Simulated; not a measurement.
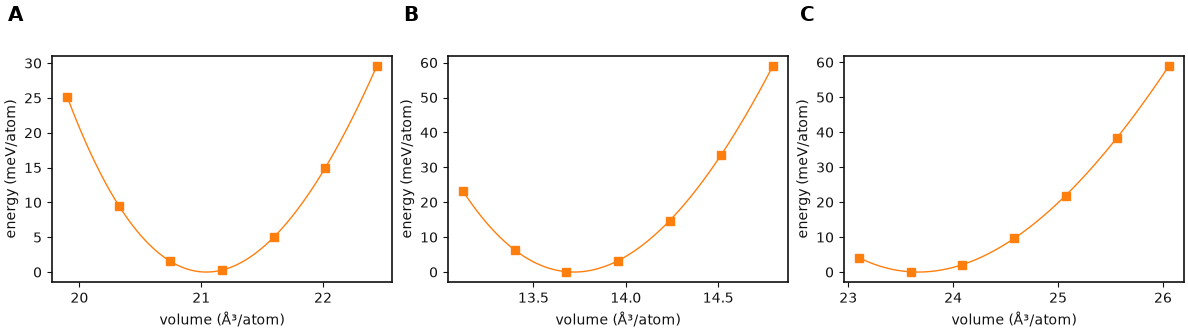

Each panel shows the energy against volume for one of these solids: TePd, P6_3/mmc (No. 194); TiRh₃, Pm-3m (No. 221); ZrSnTe, P4/nmm (No. 129).

How it was computed, with an electronic-structure code: plane-wave DFT, no spin polarisation; energies at scaled volumes of the given cell, shape and fractions fixed, counted from the fit's minimum, third-order Birch-Murnaghan fit. Level: PBEsol.

Question: Which panel belongs to which solid?

Answer: A is TePd (energy from 0.28 meV/atom to 29.55 meV/atom, V0 21.04 Å³/atom, B0 116 GPa); B is TiRh₃ (energy from 0.10 meV/atom to 58.94 meV/atom, V0 13.72 Å³/atom, B0 259 GPa); C is ZrSnTe (energy from 0.06 meV/atom to 58.89 meV/atom, V0 23.67 Å³/atom, B0 93.6 GPa).

For TePd, limits of the calculation: the atomic fractions, and in a volume scan the shape, are frozen while scaling, which makes layered, chain and framework solids too stiff.

For ZrSnTe, limits of the calculation: the atomic fractions, and in a volume scan the shape, are frozen while scaling, which makes layered, chain and framework solids too stiff.

Time and hardware: 3 timed runs behind this (PBEsol equation of state; inputs of 4 to 6 atoms) needed 12 to 49 s of wall time each, on one thread of Intel Xeon at 2.3 GHz. The hosts were shared, and the program was a development build.
